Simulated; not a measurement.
Consider HfS2.

Input

```
crystal:
  lattice:
    - [3.5443961245, 0.0, 0.0]
    - [-1.7721980623, 3.0695370849, 0.0]
    - [0.0, 0.0, 5.4858442624]
  atoms:
    - { symbol: Hf, position: [0.0, 0.0, 0.0] }
    - { symbol: S, position: [0.6666666667, 0.3333333333, 0.7325578495] }
    - { symbol: S, position: [0.3333333333, 0.6666666667, 0.2674421505] }
basis:
  ecutwfc: 420
kpoints:
  mp_grid: { grid: [12, 12, 8] }
hamiltonian:
  xc: pbe
  dispersion: d3bj
scf:
  occupations: { method: fixed }
output:
  forces: true
  stress: true
  eigenvalues: true
  write_density: true
  write_potential: true
  elf: true
  volumetric_format: npy
relax:
  adjacent_minimum: "off"
  f_tol: 0.001
  max_steps: 60
  cell: { stress_tol: 0.02, p_target: 4.0 }
```

Run with:

```sh
dft run input.yaml --threads 1 --pin off --max-ram 3072MiB --backend cpu --events-out ev --progress --plain --runs-dir out
```

Below, planes, directions and counts refer to the conventional cell (a = 3.54 Å, b = 3.54 Å, c = 5.49 Å, α = 90.00°, β = 90.00°, γ = 120.00°).

The fields are those of the relaxed geometry.

Space group P-3m1; a structure from a database of computed crystals, not necessarily the ambient phase; computed pressure about 4 GPa in this cell.

Computed with DFT PBE+D3(BJ), scalar-relativistic, plane waves, PAW.

Question: What will maps of the valence pseudo-density and electron localisation function show?

Answer: Hf–S (2.52 Å): ρ is about 0.48 e/Å³ halfway; the ELF peaks at about 0.85 in the valence shell of S, 0.8 Å from its nucleus, and is about 0.40 at the midpoint.

Question: Does the calculation give a band gap?

Answer: It is gapped, with a Kohn–Sham gap of 0.39 eV on the k-point mesh (the band edges may lie off the mesh, which would make the gap smaller).

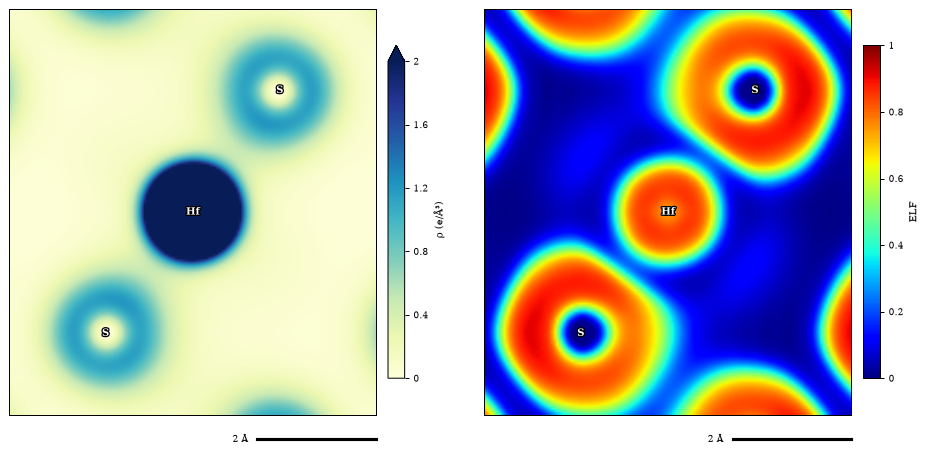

Computed valence pseudo-density and electron localisation function on the (110) plane of the conventional cell, in this order. 

In a PAW calculation such maps are meaningful between the atoms, not at the nuclei.

Cost: the PBE+D3(BJ) cell relaxation behind this (3 atoms in its input) needed 5.9 s of wall time on one thread of AMD EPYC 9R45 (Zen 5), with a peak memory of 0.48 GiB. The host was shared, and the program was a development build.
